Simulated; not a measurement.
**Two runs on CaHCl**

System: CaHCl (6 atoms in the cell).
Method of the first run: DFT with r2SCAN, PAW plane waves, no spin polarisation.

The structure derives from an entry of the Crystallography Open Database. Text and figures count atoms from 1; the logs count them from 0 in places.

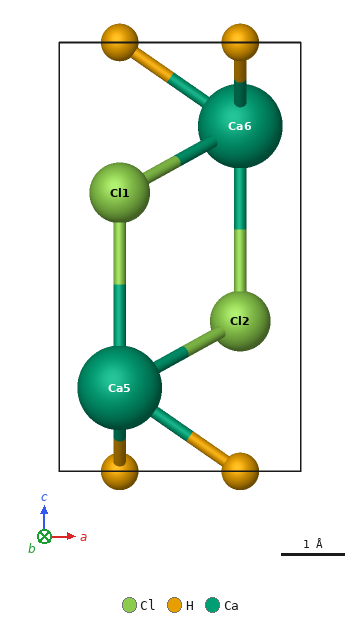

Fig. 1: The structure as given in the input (ball-and-stick view of the cell of the calculation, along the b axis; atoms are numbered from 1 in the order of the input).

**The input, the first run**
```yaml
crystal:
  lattice:
    - [3.858003, 0.0, 0.0]
    - [0.0, 3.858003, 0.0]
    - [0.0, 0.0, 6.861905]
  atoms:
    - { symbol: Cl, position: [0.25, 0.25, 0.6495] }
    - { symbol: Cl, position: [0.75, 0.75, 0.3505] }
    - { symbol: H, position: [0.75, 0.25, 0.0] }
    - { symbol: H, position: [0.25, 0.75, 0.0] }
    - { symbol: Ca, position: [0.25, 0.25, 0.1949] }
    - { symbol: Ca, position: [0.75, 0.75, 0.8051] }
  symmetry: { tolerance: 0.0003 }
kpoints:
  mp_grid: { grid: [5, 5, 3], shift: [0, 0, 0] }
magnetization:
  spin_polarized: false
scf:
  occupations: { method: fermi_dirac }
hamiltonian:
  pseudopotentials: { kind: paw }
  xc: r2scan
basis:
  ecutwfc: 500
output:
  forces: true
  stress: true
  eigenvalues: true
  write_density: true
  write_potential: true
  elf: true
  volumetric_format: npy
```

Command:
```bash
dft run input.yaml --threads 1 --pin off --max-ram 2560MiB --backend cpu --events-out ev --progress --plain --runs-dir out
```

Hardware: 1 thread of Arm Neoverse V1, 24 GiB of memory available, shared host.

**Output, shortened to warnings, some set-up lines, iterations and results (the first run)**
```
Basis set: ecut = 500 eV, 2557 PW (Γ), exchange–correlation on 120×120×216 points (64 copies of the dense FFT grid, shifted against one another)
Symmetry: 16 space group operations
k-points: 12 of 75
Initial density: superposition of atomic densities (neutral atoms: chi_scale 0, normalization atom), corrected by the library's trained network
[...]
SCF iter   1: F=—  HF=-5852.664634 eV  |F-HF|=—  |Δ(HF+E_count)|=         —  Δρ=5.83e-3  dr2=2.72e-2  dr2_τ=1.18e-2  ethr=1.77e-3  ⟨swp⟩=8.4  Hψ=1680  notcnv=0
SCF iter   2: F=—  HF=-5852.747575 eV  |F-HF|=—  |Δ(HF+E_count)|=   8.29e-2  Δρ=2.28e-3  dr2=3.27e-3  dr2_τ=2.30e-4  ethr=7.56e-5  ⟨swp⟩=2.2  Hψ=644  notcnv=0  defer=15
SCF iter   3: F=—  HF=-5852.747948 eV  |F-HF|=—  |Δ(HF+E_count)|=   3.73e-4  Δρ=6.09e-4  dr2=2.04e-4  dr2_τ=3.80e-5  ethr=9.08e-6  ⟨swp⟩=3.0  Hψ=469  notcnv=0  defer=15
SCF iter   4: F=—  HF=-5852.748024 eV  |F-HF|=—  |Δ(HF+E_count)|=   7.54e-5  Δρ=2.24e-4  dr2=8.48e-5  dr2_τ=8.07e-6  ethr=5.65e-7  ⟨swp⟩=2.0  Hψ=459  notcnv=0  defer=15
SCF iter   5: F=—  HF=-5852.748011 eV  |F-HF|=—  |Δ(HF+E_count)|=   1.24e-5  Δρ=6.14e-5  dr2=2.02e-6  dr2_τ=2.72e-7  ethr=2.35e-7  ⟨swp⟩=2.2  Hψ=410  notcnv=0  defer=15
SCF iter   6: F=—  HF=-5852.748012 eV  |F-HF|=—  |Δ(HF+E_count)|=   1.04e-6  Δρ=1.45e-5  dr2=1.46e-7  dr2_τ=3.21e-8  ethr=5.61e-9  ⟨swp⟩=2.0  Hψ=462  notcnv=0  defer=15
SCF iter   7: F=-5852.748012 eV  HF=-5852.748012 eV  |F-HF|=2.05e-9  |Δ(HF+E_count)|=   6.20e-9  Δρ=3.57e-6  dr2=6.16e-9  dr2_τ=1.25e-9  ethr=2.78e-10  ⟨swp⟩=13.0  Hψ=2040  …
SCF 1 converged in 7 iterations: F = -5852.748012 eV  dr2 = 6.16e-9
SCF converged after 7 iterations
Free energy (F): -5852.748012 eV
Harris-Foulkes:  -5852.748012 eV  (|F-HF|=2.05e-9)
Internal energy: -5852.748012 eV  (E = F + TS)
E sigma→0 (E₀):  -5852.748012 eV
Fermi energy:    6.885271 eV
--- Per-component energies (eV) ---
  E_band       = -339.030833
  E_kinetic    = 905.851311
  E_local      = -1834.649724  (includes V_loc(G=0)·N_el)
  E_nonlocal   = 185.019687
  E_hartree    = 582.943042
  E_xc         = -502.398867
  E_vxc        = -685.127085  (∫ρ·V_xc dr)
  E_paw        = -3061.450905  (= ΣΔE_a)
  E_vpaw       = -114.192619  (= ΣTr[D̂ρ^β])
  E_aug_tail   = -0.000834  (compensation charges beyond the density's cutoff)
  E_vtau       = 38.182619  (kinetic-family band-sum trace: ∫τ·v_τ [+ j·A + Jᵃ·Aᵃ] dr)
  E_ewald      = -2127.347579
  E_core_change = -0.714144  (= ΣΔE_core)
  E_smearing   = -0.000000  (= −TS)
  E_closure    = -0.000000  (closes the sum)
  Σ components = -5852.748012   (vs F -5852.748012, Δ=0.00e0)
--- Forces (eV/Å), atoms counted from 1 ---
  atom   1  Cl    -0.00000000     0.00000000     0.06275360
  atom   2  Cl     0.00000000     0.00000000    -0.06275360
  atom   3  H      0.00000000     0.00000000    -0.00000000
  atom   4  H     -0.00000000     0.00000000     0.00000000
  atom   5  Ca     0.00000000     0.00000000    -0.07442058
  atom   6  Ca    -0.00000000     0.00000000     0.07442058
  max |Σ_I F_I| component: 2.78e-17 eV/Å
--- Stress (GPa, compression-positive) ---
       -1.322389       0.000000       0.000000
        0.000000      -1.322389      -0.000000
        0.000000      -0.000000      -0.888890
  P = ⅓ Tr σ = -1.1779 GPa (-11.779 kbar)
```

The input of the second run differs as follows (lines with − go, lines with + come):
```diff
-  occupations: { method: fermi_dirac }
+  occupations: { method: cold, width: 0.05 }
```

How does the second run compare with the first run?

The energy doesn't change within 0.01 meV per atom. The number of SCF iterations is the same.

**Output, shortened to warnings, some set-up lines, iterations and results (the second run)**
```
Basis set: ecut = 500 eV, 2557 PW (Γ), exchange–correlation on 120×120×216 points (64 copies of the dense FFT grid, shifted against one another)
Symmetry: 16 space group operations
k-points: 12 of 75
Initial density: superposition of atomic densities (neutral atoms: chi_scale 0, normalization atom), corrected by the library's trained network
[...]
SCF iter   1: F=—  HF=-5852.664758 eV  |F-HF|=—  |Δ(HF+E_count)|=         —  Δρ=5.83e-3  dr2=2.72e-2  dr2_τ=1.18e-2  ethr=1.77e-3  ⟨swp⟩=9.0  Hψ=1734  notcnv=0
SCF iter   2: F=—  HF=-5852.747581 eV  |F-HF|=—  |Δ(HF+E_count)|=   8.28e-2  S|Δr|=    0.00e0  Δρ=2.28e-3  dr2=3.28e-3  dr2_τ=2.29e-4  ethr=7.55e-5  ⟨swp⟩=3.0  Hψ=664  …
SCF iter   3: F=—  HF=-5852.747953 eV  |F-HF|=—  |Δ(HF+E_count)|=   3.72e-4  S|Δr|=    0.00e0  Δρ=6.09e-4  dr2=2.08e-4  dr2_τ=3.85e-5  ethr=9.11e-6  ⟨swp⟩=3.0  Hψ=513  …
SCF iter   4: F=—  HF=-5852.748027 eV  |F-HF|=—  |Δ(HF+E_count)|=   7.35e-5  S|Δr|=    0.00e0  Δρ=2.26e-4  dr2=8.55e-5  dr2_τ=8.27e-6  ethr=5.77e-7  ⟨swp⟩=2.0  Hψ=453  …
SCF iter   5: F=—  HF=-5852.748011 eV  |F-HF|=—  |Δ(HF+E_count)|=   1.57e-5  S|Δr|=    0.00e0  Δρ=6.18e-5  dr2=2.06e-6  dr2_τ=2.77e-7  ethr=2.37e-7  ⟨swp⟩=2.2  Hψ=415  …
SCF iter   6: F=—  HF=-5852.748012 eV  |F-HF|=—  |Δ(HF+E_count)|=   1.04e-6  S|Δr|=    0.00e0  Δρ=1.47e-5  dr2=1.50e-7  dr2_τ=3.30e-8  ethr=5.73e-9  ⟨swp⟩=2.0  Hψ=459  …
SCF iter   7: F=-5852.748012 eV  HF=-5852.748012 eV  |F-HF|=2.00e-9  |Δ(HF+E_count)|=   7.28e-9  S|Δr|=    0.00e0  Δρ=3.59e-6  dr2=6.26e-9  dr2_τ=1.25e-9  ethr=2.78e-10  …
SCF 1 converged in 7 iterations: F = -5852.748012 eV  dr2 = 6.26e-9
SCF converged after 7 iterations
Stability not checked: this state was not tested for a lower state beside it, because cold or Methfessel-Paxton smearing, or corrected tetrahedra, fill the levels in a way that the test cannot read (fill_not_monotonic; see scf.lower_state_search)
Free energy (F): -5852.748012 eV
Harris-Foulkes:  -5852.748012 eV  (|F-HF|=2.00e-9)
Internal energy: -5852.748012 eV  (E = F + TS)
E sigma→0 (E₀):  -5852.748012 eV
Fermi energy:    6.853487 eV
Step filling:    the computed levels leave a gap of 4.2801 eV = 85.6 smearing widths at the electron count; against every level under it full and every level over it empty, smearing changes F+E_penalty+E_count by +0.00e0 meV and its σ→0 estimate by +0.00e0 meV
--- Per-component energies (eV) ---
  E_band       = -339.030834
  E_kinetic    = 905.851304
  E_local      = -1834.649720  (includes V_loc(G=0)·N_el)
  E_nonlocal   = 185.019687
  E_hartree    = 582.943042
  E_xc         = -502.398864
  E_vxc        = -685.127080  (∫ρ·V_xc dr)
  E_paw        = -3061.450905  (= ΣΔE_a)
  E_vpaw       = -114.192621  (= ΣTr[D̂ρ^β])
  E_aug_tail   = -0.000834  (compensation charges beyond the density's cutoff)
  E_vtau       = 38.182619  (kinetic-family band-sum trace: ∫τ·v_τ [+ j·A + Jᵃ·Aᵃ] dr)
  E_ewald      = -2127.347579
  E_core_change = -0.714144  (= ΣΔE_core)
  E_smearing   = -0.000000  (= −TS)
  E_closure    = -0.000000  (closes the sum)
  Σ components = -5852.748012   (vs F -5852.748012, Δ=0.00e0)
--- Forces (eV/Å), atoms counted from 1 ---
  atom   1  Cl    -0.00000000     0.00000000     0.06275362
  atom   2  Cl     0.00000000     0.00000000    -0.06275362
  atom   3  H      0.00000000     0.00000000     0.00000000
  atom   4  H     -0.00000000     0.00000000     0.00000000
  atom   5  Ca     0.00000000     0.00000000    -0.07442045
  atom   6  Ca    -0.00000000     0.00000000     0.07442045
  max |Σ_I F_I| component: 1.39e-17 eV/Å
--- Stress (GPa, compression-positive) ---
       -1.322390       0.000000       0.000000
        0.000000      -1.322390      -0.000000
        0.000000      -0.000000      -0.888891
  P = ⅓ Tr σ = -1.1779 GPa (-11.779 kbar)
```

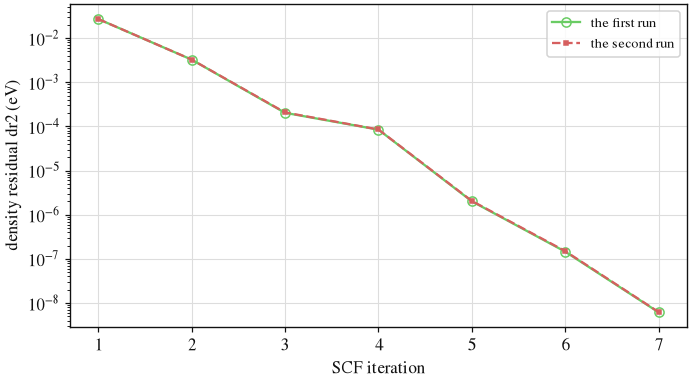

Fig. 2: Convergence of the two runs: density residual dr2 against the SCF iteration. The first run takes 7 iterations in all, and the second run takes 7.

**The two runs side by side**

| quantity | the first run | the second run |
| --- | --- | --- |
| outcome | converged | converged |
| free energy per atom (eV) | −975.4580 | −975.4580 |
| gap on the mesh (eV) | 4.28 | 4.28 |
| pressure (GPa) | −1.18 | −1.18 |
| largest force (eV/Å) | 0.074 | 0.074 |
| SCF iterations | 7 | 7 |
| irreducible k-points | 12 | 12 |
| plane waves at Γ | 2557 | 2557 |
| wall time (shared host) | 7.5 s | 7.5 s |
